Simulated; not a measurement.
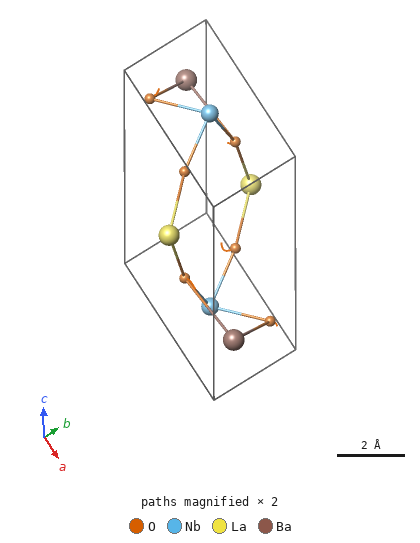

First-principles dynamics of a 10-atom cell of Ba2LaNbO6 (set up in C2/m), 20 fs long. Lines trace each atom's path, in the colour of its element; spheres stand at the starting positions. The excursions are magnified 2 times. Seen slightly off an axis in the reduced simulation cell.

Level of theory: DFT, PAW plane waves, PBE. Settings: plane-wave cutoff 420 eV; k-point mesh 3 × 4 × 3; cold smearing 0.15 eV; Langevin thermostat and barostat (NPT); set temperature 1200 K; time step 1 fs; target pressure 10 GPa.

**What do the traces tell about the motion?**

Root-mean-square distances from the starting positions over the second half, with the common drift of all atoms taken out: O 0.16 Å, Nb 0.12 Å, La 0.06 Å, Ba 0.04 Å. The run lasts only 20 fs, too short to tell vibration from diffusion. Over the second half the temperature averages 895 K (spread ±75 K). The potential energy still changes at the end, so equilibrium isn't shown. The potential energy in the second half lies on average 24.2 meV per atom above the first frame. The mean pressure there is 9.5 GPa. The volume ends +0.1 % from the start.

The run took 2.7 min on 2 threads of Arm Neoverse V1 (shared host), peak memory 0.6 GiB.
